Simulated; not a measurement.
## What a change does: single-point calculation on TiCo3

System: TiCo3 (Pm-3m, 4 atoms in the cell).
Method of run 1: DFT PBE, scalar-relativistic, plane waves, PAW, spin-polarised.

The structure derives from an entry of the Crystallography Open Database. Text and figures count atoms from 1; the logs count them from 0 in places.

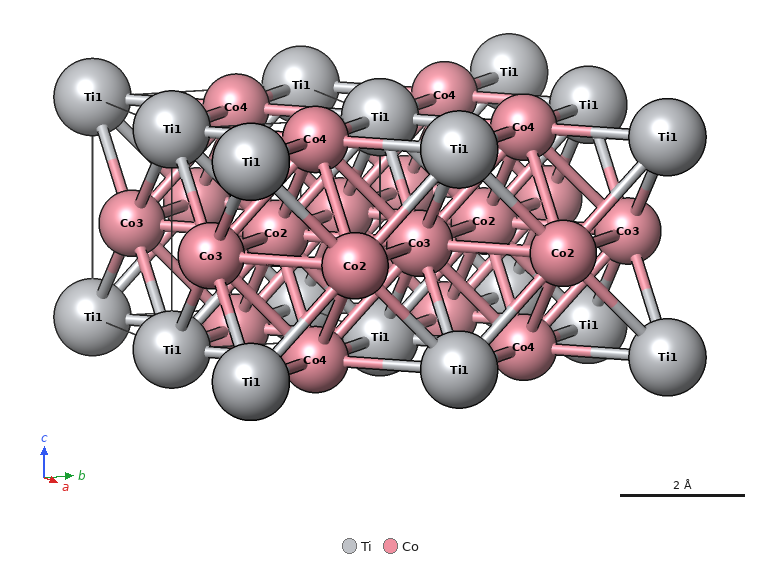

The structure (ball-and-stick view of the cell of the calculation, repeated 2 × 2 × 1, seen slightly off an axis; atoms are numbered from 1 in the order of the input). Near neighbours in the crystal (not all of them lie inside the picture): Ti has 12 Co at 2.55 Å; Co has 8 Co at 2.55 Å and 4 Ti at 2.55 Å.

**Input file, run 1**
```yaml
crystal:
  lattice:
    - [3.6046973268, 0.0, 0.0]
    - [0.0, 3.6046973268, 0.0]
    - [0.0, 0.0, 3.6046973268]
  atoms:
    - { symbol: Ti, position: [0.0, 0.0, 0.0], spin: 0.43 }
    - { symbol: Co, position: [0.0, 0.5, 0.5], spin: 1.22 }
    - { symbol: Co, position: [0.5, 0.0, 0.5], spin: 1.22 }
    - { symbol: Co, position: [0.5, 0.5, 0.0], spin: 1.22 }
basis:
  ecutwfc: 420
kpoints:
  mp_grid: { grid: [10, 10, 12] }
hamiltonian:
  xc: pbe
scf:
  occupations: { method: gaussian, width: 0.1 }
output:
  forces: true
  stress: true
  eigenvalues: true
  populations: true
magnetization:
  spin_polarized: true
```

Command:
```bash
dft run input.yaml --threads 4 --pin off --max-ram 11264MiB --backend cpu --events-out ev --progress --plain --runs-dir out
```

Hardware: 4 threads of Intel Xeon @ 2.50GHz (Skylake/Cascade Lake), 189 GiB of memory available, shared host.

**Output, shortened to warnings, some set-up lines, iterations and results (run 1)**
```
Warning: crystal.symmetry: narrowed to the stabiliser of the k-point mesh — unitary ops 48 → 16; excluded 32 operations that carry a point of the 10×10×12 mesh (shift [0, 0, 0]) off the mesh (the run samples exactly the mesh kpoints.mp_grid names, as under crystal.symmetry.detect: false, and its converged state has the mesh's symmetry, not the crystal's; ε∞, the Born charges and the force …
Basis set: ecut = 420 eV, 925 PW (Γ), exchange–correlation on 50×50×50 points (8 copies of the dense FFT grid, shifted against one another)
Symmetry: 16 space group operations
k-points: 147 of 1200
Initial density: superposition of atomic densities (chi_scale 0.1, normalization cell)
[...]
SCF iter   1: F=—  HF=-17878.463227 eV  |F-HF|=—  |Δ(HF+E_count)|=         —  Δρ=1.09e-1 (↑1.09e-1 ↓3.39e-2)  dr2=4.17e0  dr2_m=1.18e0  M=1.894 μB ∫|m|=2.397 μB  β_m=0.30  …
SCF iter   2: F=—  HF=-17876.864744 eV  |F-HF|=—  |Δ(HF+E_count)|=    1.60e0  Δρ=3.46e-2 (↑3.46e-2 ↓2.61e-2)  dr2=7.36e-1  dr2_m=2.39e-1  M=2.769 μB ∫|m|=3.539 μB  β_m=0.32  …
SCF iter   3: F=—  HF=-17877.582223 eV  |F-HF|=—  |Δ(HF+E_count)|=   7.17e-1  Δρ=3.01e-2 (↑3.01e-2 ↓1.69e-2)  dr2=4.53e-1  dr2_m=1.63e-1  M=2.769 μB ∫|m|=3.659 μB  β_m=0.66  …
SCF iter   4: F=—  HF=-17879.095966 eV  |F-HF|=—  |Δ(HF+E_count)|=    1.51e0  Δρ=1.81e-2 (↑1.81e-2 ↓5.10e-3)  dr2=1.56e-1  dr2_m=4.21e-2  M=2.716 μB ∫|m|=3.851 μB  β_m=0.81  …
SCF iter   5: F=—  HF=-17879.182920 eV  |F-HF|=—  |Δ(HF+E_count)|=   8.70e-2  Δρ=1.19e-2 (↑1.19e-2 ↓2.37e-3)  dr2=4.42e-2  dr2_m=1.80e-2  M=2.693 μB ∫|m|=3.917 μB  β_m=0.80  …
[... 8 lines ...]
SCF iter  14: F=—  HF=-17879.178963 eV  |F-HF|=—  |Δ(HF+E_count)|=   7.24e-9  Δρ=8.73e-6 (↑3.32e-6 ↓8.73e-6)  dr2=5.41e-8  dr2_m=5.86e-9  M=2.702 μB ∫|m|=4.014 μB  β_m=0.99  …
SCF iter  15: F=—  HF=-17879.178963 eV  |F-HF|=—  |Δ(HF+E_count)|=   1.76e-9  Δρ=7.82e-6 (↑4.36e-6 ↓7.82e-6)  dr2=4.25e-8  dr2_m=2.22e-9  M=2.702 μB ∫|m|=4.014 μB  β_m=1.00  …
SCF iter  16: F=—  HF=-17879.178963 eV  |F-HF|=—  |Δ(HF+E_count)|=  5.78e-10  Δρ=3.91e-6 (↑1.57e-6 ↓3.91e-6)  dr2=1.01e-8  dr2_m=6.13e-10  M=2.702 μB ∫|m|=4.014 μB  β_m=1.00  …
SCF iter  17: F=-17879.178963 eV  HF=-17879.178963 eV  |F-HF|=1.70e-8  |Δ(HF+E_count)|=  7.71e-10  Δρ=4.72e-6 (↑2.08e-6 ↓4.72e-6)  dr2=1.86e-8  dr2_m=1.02e-9  M=2.702 μB …
SCF 1 converged in 17 iterations: F = -17879.178963 eV  dr2 = 1.86e-8
SCF converged after 17 iterations
Magnetization: 2.7023 μB (32.8512 up, 30.1488 down)
Absolute magnetization: 4.0141 μB (∫|ρ↑−ρ↓|, with the PAW one-centre terms)
Spin contamination: 0.1766 ħ² per cell (⟨S²⟩ above its minimum at these occupations)
Per-site moments (μB) at R_I (Å): [(-0.38849780303158543, 1.0514236936109365), (1.1138204496203172, 1.0514236936109365), (1.1138204496203172, 1.0514236936109365), (1.1127391737591636, 1.0514236936109365)]
Free energy (F): -17879.178963 eV
Harris-Foulkes:  -17879.178963 eV  (|F-HF|=1.70e-8)
Internal energy: -17879.157660 eV  (E = F + TS)
E sigma→0 (E₀):  -17879.168311 eV
Entropy (-TS):   -0.021303 eV (-5.326 meV/atom)
Fermi energy:    17.860288 eV
--- Per-component energies (eV) ---
  E_band       = -866.286495
  E_kinetic    = 1641.230122
  E_local      = -9597.347416  (includes V_loc(G=0)·N_el)
  E_nonlocal   = 1367.501478
  E_hartree    = 4051.060252
  E_xc         = -576.963388
  E_vxc        = -740.838515  (∫ρ·V_xc dr)
  E_paw        = -5593.618730  (= ΣΔE_a)
  E_vpaw       = -1638.944986  (= ΣTr[D̂ρ^β])
  E_aug_tail   = 0.000354  (compensation charges beyond the density's cutoff)
  E_ewald      = -9171.020331
  E_smearing   = -0.021303  (= −TS)
  E_closure    = -0.000000  (closes the sum)
  Σ components = -17879.178963   (vs F -17879.178963, Δ=0.00e0)
--- Forces (eV/Å), atoms counted from 1 ---
  atom   1  Ti    -0.00000000     0.00000000     0.00000000
  atom   2  Co     0.00000000     0.00000000     0.00000000
  atom   3  Co    -0.00000000     0.00000000     0.00000000
  atom   4  Co     0.00000000     0.00000000     0.00000000
  max |Σ_I F_I| component: 8.99e-29 eV/Å
--- Stress (GPa, compression-positive) ---
        0.116605       0.000000       0.000000
        0.000000       0.116605       0.000000
        0.000000       0.000000      -0.071859
  P = ⅓ Tr σ = 0.0538 GPa (0.538 kbar)
--- Löwdin populations: 4 sites ---
  site symbol       q [e]    m [muB]
     0     Ti     11.8877    -0.5246
     1     Co     16.7864     1.1210
     2     Co     16.7864     1.1210
     3     Co     16.7865     1.1199
  spilling = 0.011952 (of n_electrons = 63.000000)
```

For run 2 the input was changed thus:
```diff
-    - { symbol: Ti, position: [0.0, 0.0, 0.0], spin: 0.43 }
-    - { symbol: Co, position: [0.0, 0.5, 0.5], spin: 1.22 }
-    - { symbol: Co, position: [0.5, 0.0, 0.5], spin: 1.22 }
-    - { symbol: Co, position: [0.5, 0.5, 0.0], spin: 1.22 }
+    - { symbol: Ti, position: [0.0, 0.0, 0.0], spin: -0.38 }
+    - { symbol: Co, position: [0.0, 0.5, 0.5], spin: 1.18 }
+    - { symbol: Co, position: [0.5, 0.0, 0.5], spin: 1.18 }
+    - { symbol: Co, position: [0.5, 0.5, 0.0], spin: 1.18 }
-  mp_grid: { grid: [10, 10, 12] }
+  mp_grid: { grid: [12, 12, 12], shift: [0.5, 0.5, 0.5] }
-  populations: true
```

What does this change do to the results?

With the same functional and potentials, run 2 lies 0.05 meV per atom lower (other lines of the input change too). The SCF takes 14 iterations against 17. The irreducible k-points go from 147 to 56. On the same kind of shared host run 2 took about 0.37 times as long.

**Output, shortened to warnings, some set-up lines, iterations and results (run 2)**
```
Basis set: ecut = 420 eV, 925 PW (Γ), exchange–correlation on 50×50×50 points (8 copies of the dense FFT grid, shifted against one another)
Symmetry: 48 space group operations
k-points: 56 of 1728
Initial density: superposition of atomic densities (chi_scale 0.1, normalization cell)
[...]
SCF iter   1: F=—  HF=-17878.425643 eV  |F-HF|=—  |Δ(HF+E_count)|=         —  Δρ=9.95e-2 (↑9.95e-2 ↓3.98e-2)  dr2=4.17e0  dr2_m=8.32e-1  M=1.825 μB ∫|m|=2.445 μB  β_m=0.30  …
SCF iter   2: F=—  HF=-17876.854470 eV  |F-HF|=—  |Δ(HF+E_count)|=    1.57e0  Δρ=3.27e-2 (↑2.25e-2 ↓3.27e-2)  dr2=7.30e-1  dr2_m=1.75e-1  M=2.780 μB ∫|m|=3.640 μB  β_m=0.31  …
SCF iter   3: F=—  HF=-17877.534918 eV  |F-HF|=—  |Δ(HF+E_count)|=   6.80e-1  Δρ=2.40e-2 (↑2.40e-2 ↓2.08e-2)  dr2=4.55e-1  dr2_m=1.23e-1  M=2.755 μB ∫|m|=3.733 μB  β_m=0.65  …
SCF iter   4: F=—  HF=-17879.037572 eV  |F-HF|=—  |Δ(HF+E_count)|=    1.50e0  Δρ=1.96e-2 (↑1.96e-2 ↓5.29e-3)  dr2=1.83e-1  dr2_m=4.88e-2  M=2.723 μB ∫|m|=3.878 μB  β_m=0.82  …
SCF iter   5: F=—  HF=-17879.185600 eV  |F-HF|=—  |Δ(HF+E_count)|=   1.48e-1  Δρ=1.42e-2 (↑1.42e-2 ↓2.15e-3)  dr2=6.74e-2  dr2_m=2.33e-2  M=2.709 μB ∫|m|=3.932 μB  β_m=0.78  …
[... 5 lines ...]
SCF iter  11: F=—  HF=-17879.179160 eV  |F-HF|=—  |Δ(HF+E_count)|=   3.12e-5  Δρ=5.51e-5 (↑5.51e-5 ↓1.91e-5)  dr2=1.92e-6  dr2_m=2.90e-7  M=2.716 μB ∫|m|=4.031 μB  β_m=1.00  …
SCF iter  12: F=—  HF=-17879.179164 eV  |F-HF|=—  |Δ(HF+E_count)|=   3.79e-6  Δρ=1.97e-5 (↑1.52e-5 ↓1.97e-5)  dr2=5.71e-7  dr2_m=4.44e-9  M=2.716 μB ∫|m|=4.030 μB  β_m=1.00  …
SCF iter  13: F=—  HF=-17879.179164 eV  |F-HF|=—  |Δ(HF+E_count)|=  3.93e-10  Δρ=5.19e-6 (↑2.26e-6 ↓5.19e-6)  dr2=2.38e-8  dr2_m=1.88e-9  M=2.716 μB ∫|m|=4.030 μB  β_m=1.00  …
SCF iter  14: F=-17879.179164 eV  HF=-17879.179164 eV  |F-HF|=5.95e-8  |Δ(HF+E_count)|=   1.25e-8  Δρ=6.92e-6 (↑4.81e-6 ↓6.92e-6)  dr2=6.52e-8  dr2_m=5.55e-10  M=2.716 μB …
SCF 1 converged in 14 iterations: F = -17879.179164 eV  dr2 = 6.52e-8
SCF converged after 14 iterations
Magnetization: 2.7157 μB (32.8578 up, 30.1422 down)
Absolute magnetization: 4.0308 μB (∫|ρ↑−ρ↓|, with the PAW one-centre terms)
Spin contamination: 0.1790 ħ² per cell (⟨S²⟩ above its minimum at these occupations)
Per-site moments (μB) at R_I (Å): [(-0.39043081502497506, 1.0514236936109365), (1.1184944195364341, 1.0514236936109365), (1.1184944195364341, 1.0514236936109365), (1.1184944195364348, 1.0514236936109365)]
Free energy (F): -17879.179164 eV
Harris-Foulkes:  -17879.179164 eV  (|F-HF|=5.95e-8)
Internal energy: -17879.157849 eV  (E = F + TS)
E sigma→0 (E₀):  -17879.168507 eV
Entropy (-TS):   -0.021314 eV (-5.329 meV/atom)
Fermi energy:    17.856139 eV
--- Per-component energies (eV) ---
  E_band       = -866.468288
  E_kinetic    = 1641.178834
  E_local      = -9597.045714  (includes V_loc(G=0)·N_el)
  E_nonlocal   = 1367.418838
  E_hartree    = 4050.829429
  E_xc         = -576.969031
  E_vxc        = -740.845805  (∫ρ·V_xc dr)
  E_paw        = -5593.550227  (= ΣΔE_a)
  E_vpaw       = -1638.813132  (= ΣTr[D̂ρ^β])
  E_aug_tail   = 0.000354  (compensation charges beyond the density's cutoff)
  E_ewald      = -9171.020331
  E_smearing   = -0.021314  (= −TS)
  E_closure    = 0.000000  (closes the sum)
  Σ components = -17879.179164   (vs F -17879.179164, Δ=0.00e0)
--- Forces (eV/Å), atoms counted from 1 ---
  atom   1  Ti    -0.00000000     0.00000000     0.00000000
  atom   2  Co     0.00000000    -0.00000000     0.00000000
  atom   3  Co     0.00000000    -0.00000000     0.00000000
  atom   4  Co     0.00000000    -0.00000000    -0.00000000
  max |Σ_I F_I| component: 5.21e-28 eV/Å
--- Stress (GPa, compression-positive) ---
        0.123592       0.000000       0.000000
        0.000000       0.123592       0.000000
        0.000000       0.000000       0.123592
  P = ⅓ Tr σ = 0.1236 GPa (1.236 kbar)
```

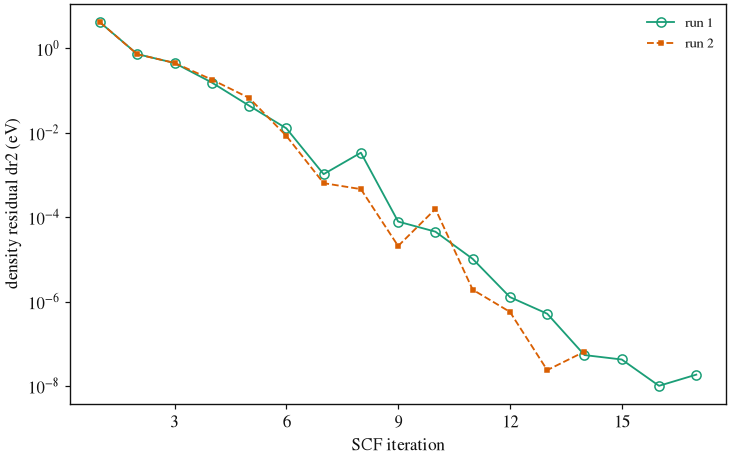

Convergence of the two runs: density residual dr2 against the SCF iteration. Run 1 takes 17 iterations in all, and run 2 takes 14.

**The two runs side by side**

| quantity | run 1 | run 2 |
| --- | --- | --- |
| outcome | converged | converged |
| free energy per atom (eV) | −4469.7947 | −4469.7948 |
| energy per atom, smearing taken to zero (eV) | −4469.7921 | −4469.7921 |
| gap on the mesh (eV) | 0.00 | 0.00 |
| net moment of the cell (μB) | 2.70 | 2.72 |
| absolute moment of the cell (μB) | 4.01 | 4.03 |
| pressure (GPa) | 0.05 | 0.12 |
| largest force (eV/Å) | 0.000 | 0.000 |
| SCF iterations | 17 | 14 |
| irreducible k-points | 147 | 56 |
| plane waves at Γ | 925 | 925 |
| wall time (shared host) | 2.1 min | 46 s |

For run 1: Warnings: the k-point mesh lowers the symmetry that the run can use.
